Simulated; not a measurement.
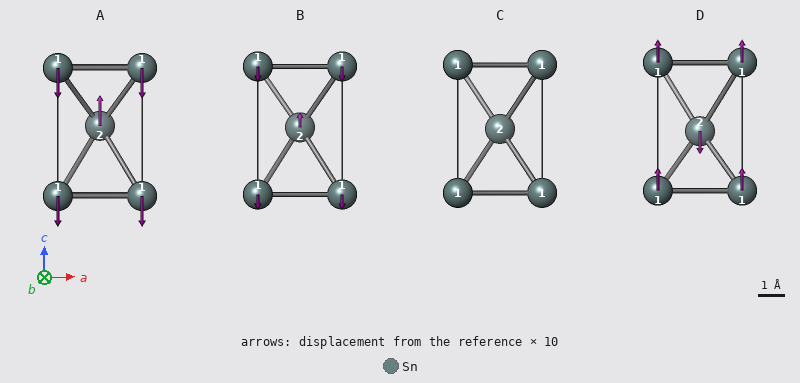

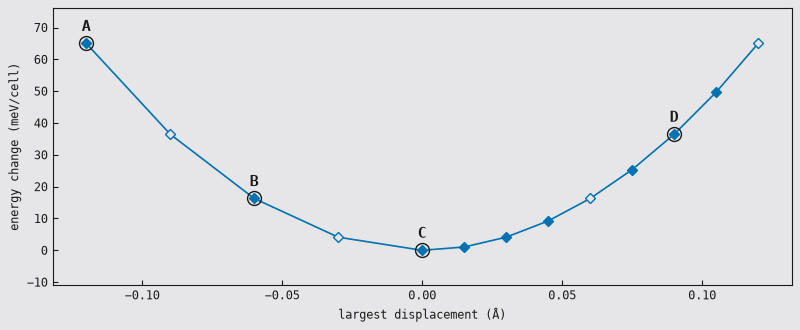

Solid Sn (I4/mmm): a normal mode of wave vector (0, 0, 1/2) of the primitive cell, folded into a doubled cell, is frozen in with the cell fixed, the amplitude being the largest displacement of an atom. The lettered frames are marked on the plot. Hollow markers are points alike by symmetry, not computed again. Style: ball-and-stick. Shown: the cell of the calculation, along the b axis. Purple arrows: displacements from the reference.

The calculation used an electronic-structure code, DFT PBE+D3(BJ), scalar-relativistic, plane waves, PAW. Set-up: plane-wave cutoff 420 eV; k-point mesh 18 × 18 × 12; occupations gaussian; smearing width 0.15 eV; no spin polarisation. Energies (free energies at the smearing named) are counted from the relaxed crystal.

**What does the scan show?**

The harmonic wavenumber of the mode is 103 cm⁻¹, a stable vibration. Of the computed points the lowest is at the amplitude 0.00 Å, 0.0 meV/cell. At the ends of the scan the energy is 65.0 meV/cell (−0.12 Å) and 65.0 meV/cell (0.12 Å). The well is symmetric. At the highest point the shortest interatomic distance is 3.12 Å, against 3.29 Å in the reference. The distortion takes the space group from I4/mmm to Cmme.

Wall times, where recorded: PBE+D3(BJ) single point (9 runs, 2 atoms), 19 to 26 s each; PBE+D3(BJ) phonon run, 2 min. They ran on 2 threads of Arm Neoverse V2. Launch command: `dft run input.yaml --threads 2 --pin off --max-ram 5120MiB --backend cpu --events-out ev --progress --plain --runs-dir out`. Each time covers all that its run computed. The hosts were shared, and the program was a development build.
